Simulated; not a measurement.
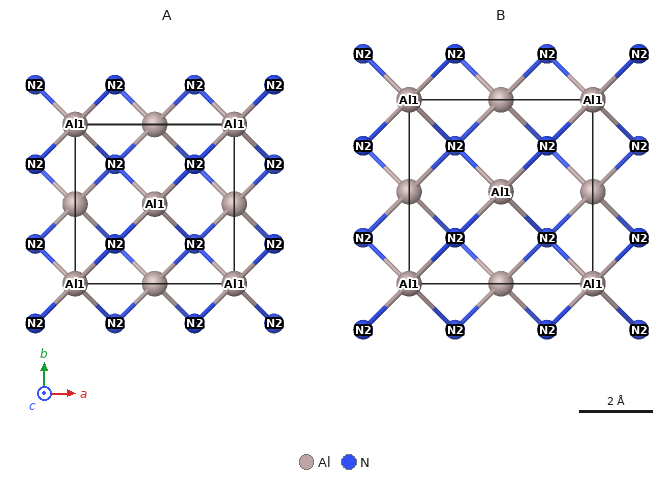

Two geometries of solid AlN (a generated structure, set up in F-43m) (coarse preliminary run), drawn at one scale. One is the start of a relaxation, the other its converged end. A ball-and-stick model of the conventional cell (4 times the calculation's cell), seen along the c axis. Lengths and directions refer to the drawn axes.

These are results of DFT PBE, scalar-relativistic, plane waves, PAW, not measurements. (plane-wave cutoff 420 eV; k-point mesh 6 × 6 × 6; occupations gaussian; smearing width 0.1 eV; no spin polarisation; cell and atoms relaxed; force threshold 0.05 eV/Å; at most 60 steps)

**Which one is relaxed?**

Structure A is the relaxed one. Case: Ga → Al, Sb → N on all its sites, cell and atoms relaxed. Over 5 accepted moves (7 points after the start) the energy falls by 1.797 eV per cell of the calculation. All forces vanish by symmetry, so only the cell relaxes. Pressure: −34.36 GPa at the start and 0.00 GPa at the end. The SCF was repeated twice at an unchanged geometry on a basis and grid sized afresh for the cell, which shifted the energy by 5.0 meV per cell of the calculation at most. No atom moves by more than 0.005 Å relative to the cell. The drawn cell changes as follows: a = b = c 5.085 → 4.403 Å (−13.4 %); the volume changes by −35.1 %. Among the contacts that change: Al1–N2 2.202 → 1.907 Å. The space group stays F-43m (No. 216). Cost: 4.5 s on 1 thread of Arm Neoverse V2, on a shared host, peak memory 0.27 GiB.
